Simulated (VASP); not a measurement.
# BaTiO₃: 7 runs along one coordinate

System: BaTiO₃ (P4mm, 5 atoms in the cell).
Method: Kohn-Sham DFT of a periodic cell, PBEsol, VASP PAW PBE potentials, recommended, no spin polarisation (VASP 6.6.1).

The 7 runs differ only in the geometry, by an even scaling of the cell at fixed fractional positions. The structure derives from an entry of the Crystallography Open Database.

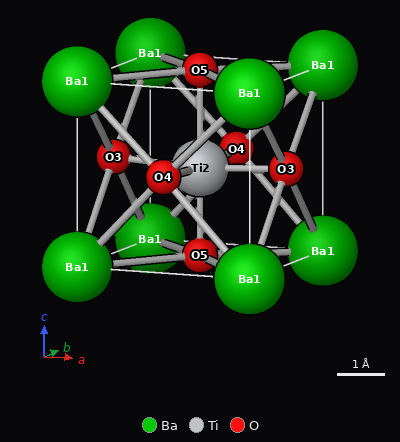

Figure 1. The structure of run 4 (ball-and-stick view of the cell of the calculation, seen slightly off an axis; atoms are numbered from 1 in the order of the input).

## INCAR of run 4
```
PREC = Accurate ; ENCUT = 520
EDIFF = 1E-7 ; ISMEAR = -1
SIGMA = 0.05 ; LREAL = False
LASPH = True ; NELM = 100
ALGO = Normal ; ISIF = 2
LWAVE = False ; LCHARG = False
GGA = PS ; NBANDS = 28
KPAR = 2
```

## KPOINTS of run 4
```
Automatic mesh
0
Gamma
  7 7 7
```

## POSCAR of run 4
```
BaTiO3
1.0
    3.9998000000      0.0000000000      0.0000000000
    0.0000000000      3.9998000000      0.0000000000
    0.0000000000      0.0000000000      4.0180000000
Ba Ti O
1 1 3
Direct
    0.0000000000      0.0000000000      0.0000000000
    0.5000000000      0.5000000000      0.4900000000
    0.0000000000      0.5000000000      0.5170000000
    0.5000000000      0.0000000000      0.5170000000
    0.5000000000      0.5000000000      0.0190000000
```

Command:
```bash
cat potpaw_PBE.64/Ba_sv/POTCAR potpaw_PBE.64/Ti_sv/POTCAR potpaw_PBE.64/O/POTCAR > POTCAR
mpirun -np 2 vasp_std > vasp.out
```

Run 6 differs from it as follows:
```diff
-    3.9998000000      0.0000000000      0.0000000000
-    0.0000000000      3.9998000000      0.0000000000
-    0.0000000000      0.0000000000      4.0180000000
+    4.0524349834      0.0000000000      0.0000000000
+    0.0000000000      4.0524349834      0.0000000000
+    0.0000000000      0.0000000000      4.0708744845
```

## Results, with one run withheld

```tsv
run	volume per atom (Å³)	free energy per atom, from the lowest run given (meV)	pressure (GPa)	gap on the mesh (eV)
1	12.085	18.49	9.93	1.95
2	12.342	5.87	5.49	1.90
3	12.599	0.00	1.53	1.86
4	12.856	0.15	−2.02	1.82
5	13.113	5.70	−5.19	1.78
6	13.371	?	?	?
7	13.628	30.76	−10.56	1.70
```

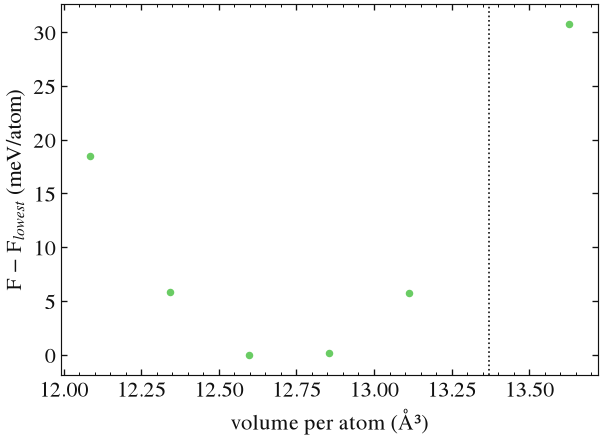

Figure 2. Free energy per atom of the runs given; the dotted line marks run 6.

What should run 6 give?

A cubic polynomial in V^(−2/3) (the Birch–Murnaghan form), fitted to the 6 runs given, misses them by at most 0.01 meV per atom. With x = V^(−2/3) − 0.18319 Å⁻², it reads F = −0.58548 − 312.02 x + 4.6648e+05 x² + 7.5075e+05 x³ (meV per atom). At run 6 it gives 16.10 meV per atom, and the run itself gives 16.08. The slope of the fit gives a pressure −dF/dV of −7.85 GPa there, and the run prints −8.03 GPa. The two needn't agree exactly: the fit is approximate, and the printed stress carries an error of its own. The fit has its minimum at 12.719 Å³ per atom, where V d²F/dV² gives 176 GPa. Cell shape and fractional positions are held, so this is the stiffness under even scaling; the relaxed bulk modulus wasn't computed. The gap on the mesh goes, without turning, from 1.95 eV in run 1 to 1.70 eV in run 7; run 6 has 1.74 eV. These are gaps of this functional on this mesh, which can miss the band edges; they aren't the measured gap.

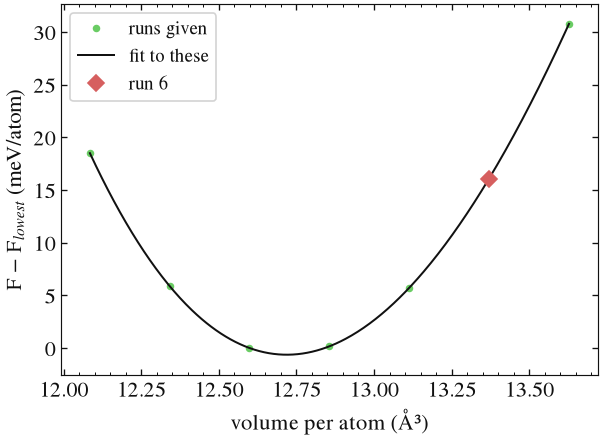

Figure 3. The fit and the withheld run.

## OSZICAR and lines of OUTCAR (run 6)
```
N       E                     dE             d eps       ncg     rms          rms(c)
DAV:   1     0.424794595265E+03    0.42479E+03   -0.20789E+04  2240   0.154E+03
DAV:   2    -0.530061785911E+01   -0.43010E+03   -0.41019E+03  2504   0.421E+02
DAV:   3    -0.501088535381E+02   -0.44808E+02   -0.44388E+02  3108   0.133E+02
DAV:   4    -0.522729197096E+02   -0.21641E+01   -0.21596E+01  3396   0.250E+01
DAV:   5    -0.523334711873E+02   -0.60551E-01   -0.60542E-01  2972   0.324E+00    0.219E+01
DAV:   6    -0.422732405775E+02    0.10060E+02   -0.54334E+01  3276   0.636E+01    0.995E+00
DAV:   7    -0.421298801504E+02    0.14336E+00   -0.10533E+01  3016   0.229E+01    0.646E+00
DAV:   8    -0.419151275508E+02    0.21475E+00   -0.75505E-01  2764   0.754E+00    0.317E+00
DAV:   9    -0.419421394664E+02   -0.27012E-01   -0.34650E-01  3208   0.476E+00    0.165E+00
DAV:  10    -0.419118024076E+02    0.30337E-01   -0.17198E-01  2648   0.416E+00    0.512E-01
DAV:  11    -0.419084495094E+02    0.33529E-02   -0.12820E-02  2792   0.698E-01    0.158E-01
DAV:  12    -0.419082614620E+02    0.18805E-03   -0.11955E-03  2700   0.222E-01    0.500E-02
DAV:  13    -0.419082140022E+02    0.47460E-04   -0.17089E-04  3056   0.125E-01    0.199E-02
DAV:  14    -0.419082154752E+02   -0.14730E-05   -0.39258E-05  3088   0.465E-02    0.181E-02
DAV:  15    -0.419082122879E+02    0.31873E-05   -0.22189E-05  3084   0.424E-02    0.671E-03
DAV:  16    -0.419082118472E+02    0.44069E-06   -0.31391E-06  2960   0.167E-02    0.254E-03
DAV:  17    -0.419082117516E+02    0.95654E-07   -0.57318E-07  2692   0.747E-03
   1 F= -.41908212E+02 E0= -.41908212E+02  d E =-.254670E-08
[... from OUTCAR:]
  free energy    TOTEN  =       -41.90821175 eV
  energy without entropy =      -41.90821175  energy(sigma->0) =      -41.90821175
 E-fermi :   4.2411     XC(G=0): -11.2943     alpha+bet :-13.9468
  free  energy   TOTEN  =       -41.9082117516 eV
  energy  without entropy=      -41.9082117490  energy(sigma->0) =      -41.90821175
```

Wall times with 5 atoms in the input: PBEsol single point, 31 s; PBEsol equation of state (6 runs), 30 to 38 s each. They ran on 2 MPI ranks of Intel Xeon Platinum 8488C (Sapphire Rapids). The times give a sense of scale, and aren't a controlled comparison. The hosts were shared with other jobs.
